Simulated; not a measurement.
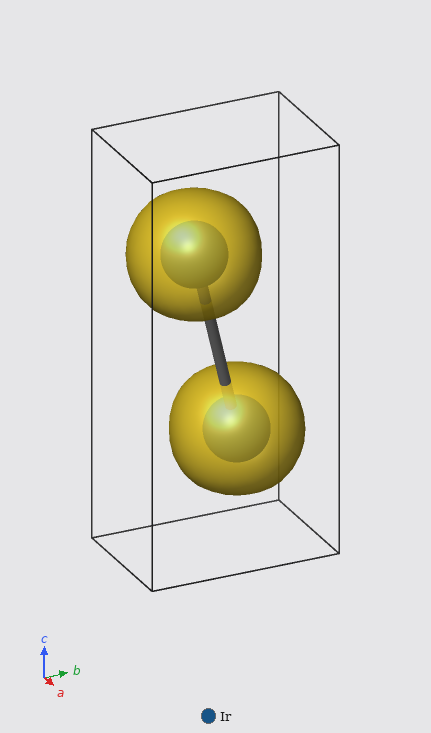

The picture shows: Ir. Density of the Kohn–Sham states from −1.2 to 0.0 eV about the Fermi level (the filled states just under the Fermi level), scaled to one electron a cell: yellow surface at 0.1 1/Å³, in the conventional cell seen slightly off an axis.

Space group P6_3/mmc. Spin-orbit coupling, left out here, splits and shifts the levels of such heavy elements, by tenths of an eV up to several eV. This isn't the usual form at ambient conditions. The cell comes from a database of computed structures, not from a measurement.

Theory: DFT PBE, scalar-relativistic, plane waves, PAW.

The plotted fields are those of the smooth pseudo-waves, so they aren't physical inside the PAW spheres.

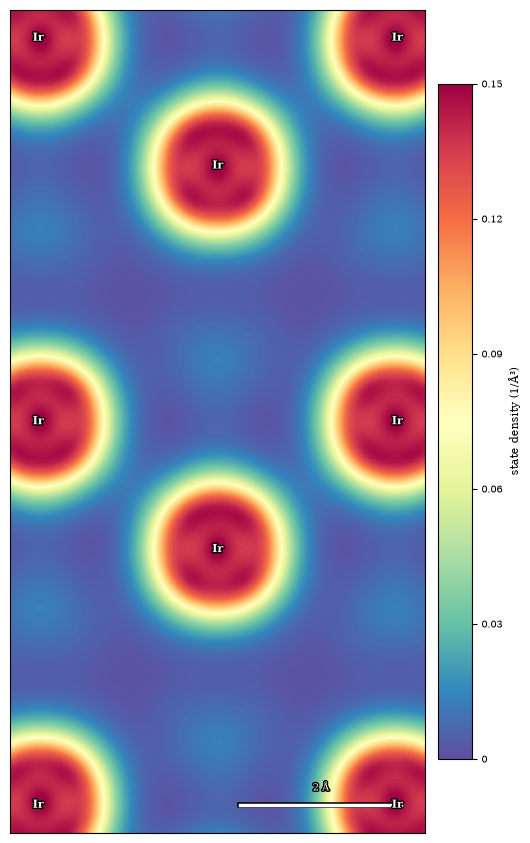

Also shown: a map on the (110) plane of the conventional cell.

> Which atoms and orbitals make up these states?

Löwdin projections on the PAW files' atomic orbitals give Ir 5d (over 95 %).

Time and hardware: of two timed runs behind this (inputs of 2 atoms), the shorter took 3.4 s of wall time and the longer 14 s, on one thread of Arm Neoverse V2. The hosts were shared, and the program was a development build.
